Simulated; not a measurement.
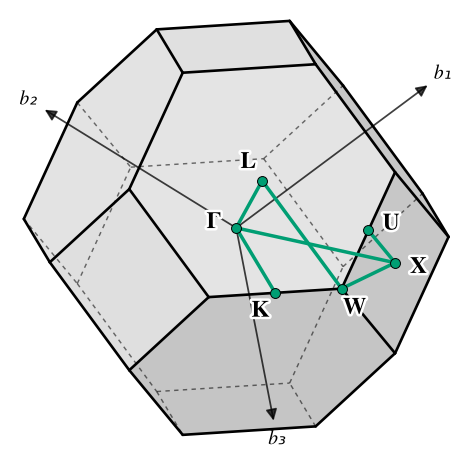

For YbS, the input geometry of an electronic-structure calculation (not necessarily at equilibrium); the starting structure was generated, so it need not be a known form of this composition: the first Brillouin zone and its special points. The drawing is computed from the coordinates (standard cell, symmetry found to 0.002 Å).

Space group F-43m, No. 216; a = 6.239 Å, b = 6.239 Å, c = 6.239 Å, α = 90.00°, β = 90.00°, γ = 90.00°.

Labels and path follow the convention of Hinuma et al. (2017), as computed by seekpath; the arrows show the directions of the reciprocal primitive vectors b₁, b₂, b₃, in which coordinates are given; lengths include the factor 2π.

> List the special points with their coordinates and distances from Γ.

```
point   k₁   k₂   k₃  length of k (1/Å)
    Γ    0    0    0              0.000
    X  1/2    0  1/2              1.007
    L  1/2  1/2  1/2              0.872
    W  1/2  1/4  3/4              1.126
    K  3/8  3/8  3/4              1.068
    U  5/8  1/4  5/8              1.068
```

> What is the zone's volume?

(2π)³ over the primitive cell's volume of 60.70 Å³: 4.09 Å⁻³.
